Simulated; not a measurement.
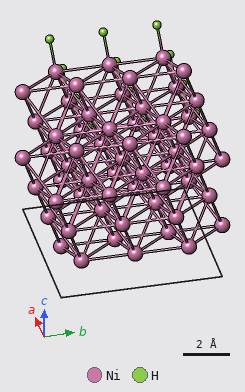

Starting structure of a slab of composition Ni5H (cut from the Fm-3m phase). The picture is a ball-and-stick view of the 3 × 3 repeat of the cell, outlined in the plane, without the vacuum, seen from a free direction.

Case: H put at a bridge Ni-Ni site. The slab is the (1 0 0) face of Ni with H on it. 2 atoms are held fixed.

All numbers below come from an electronic-structure code, DFT PBEsol, scalar-relativistic, plane waves, PAW.

The input:
```yaml
crystal:
  lattice:
    - [2.4488173384, 0.0, 0.0]
    - [0.0, 2.4488173384, 0.0]
    - [0.0, 0.0, 25.9263013834]
  atoms:
    - { symbol: Ni, position: [0.5, 0.5, 0.3278523949], spin: 0.85 }
    - { symbol: Ni, position: [0.0, 0.0, 0.3946407625], spin: 0.75 }
    - { symbol: Ni, position: [0.5, 0.5, 0.4617766311], spin: 0.75 }
    - { symbol: Ni, position: [0.0, 0.0, 0.529195141], spin: 0.76 }
    - { symbol: Ni, position: [0.5, 0.5, 0.5934493259], spin: 0.84 }
    - { symbol: H, position: [0.0, 0.5, 0.6304773611], spin: 1.0 }
basis:
  ecutwfc: 420
kpoints:
  mp_grid: { grid: [12, 12, 1] }
hamiltonian:
  xc: pbesol
scf:
  occupations: { method: gaussian, width: 0.1 }
output:
  forces: true
  eigenvalues: true
  populations: true
  write_density: true
  write_potential: true
  elf: true
  volumetric_format: npy
magnetization:
  spin_polarized: true
relax:
  adjacent_minimum: "off"
  f_tol: 0.03
  max_steps: 70
  constraints: [{ sites: [0, 1] }]
efield:
  axis: 3
  dipole_correction: true
  ramp_width: 0.04
```

Launched with:
```bash
dft run input.yaml --threads 2 --pin off --max-ram 5120MiB --backend cpu --events-out ev --progress --plain --runs-dir out
```

Predict the outcome.

After 2 accepted moves (3 points after the start) the energy has fallen by 33.0 meV per cell of the calculation. The largest force component left free by the constraints goes from 0.54 to 0.027 eV/Å. 1 step only repeated the SCF at the same geometry. The atom that moves furthest is H6 (0.11 Å along the normal (+c)). Largest moves by element: H 0.11 Å, Ni 0.05 Å. The cell doesn't change. Some distances before and after: Ni4–Ni5 2.403 → 2.448 Å, Ni5–H6 1.556 → 1.598 Å. Bond angles that change, for instance: Ni5–H6–Ni5 103.8° → 100.0°. Cost: 4.5 min on 2 threads of Arm Neoverse V2, with other jobs on the host, peak memory 0.9 GiB.

After the run, drawn alike:

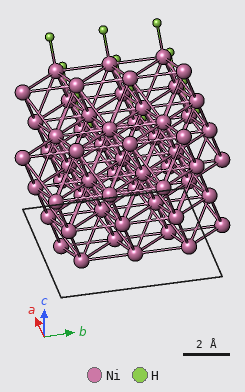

Limits of the set-up: the periodic images lie only 2.4 Å apart, so the values are limited by the cell's size.
